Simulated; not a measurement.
GeSe, space group Fm-3m (No. 225), a = 5.617 Å, b = 5.617 Å, c = 5.617 Å, α = 90.00°, β = 90.00°, γ = 90.00°

| site | Wyckoff | x | y | z |
| --- | --- | --- | --- | --- |
| Ge | 4a | 0.0000 | 0.0000 | 0.0000 |
| Se | 4b | 0.5000 | 0.0000 | 0.0000 |

Geometry: the structure of a calculation's input, shown in its standard cell.

**Describe the coordination of Ge.**

GeSe6: an essentially ideal octahedron (coordination number 6, S = 0.00; next best trigonal prism, S = 16.7). Bonds: 6 × Ge–Se 2.81 Å. The next neighbour, not counted, lies at 3.97 Å.

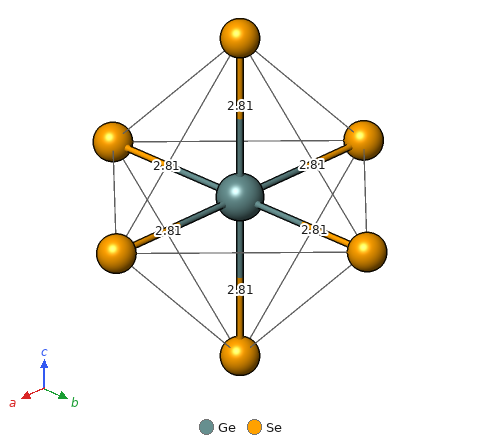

The polyhedron about Ge. Continuous shape measures are computed against ideal polyhedra (0 is ideal; above about 3 the distortion is strong).

Time and hardware: the r2SCAN single point behind this (2 atoms in its input) took 11 s of wall time on one thread (processor not recorded). The program was a development build.
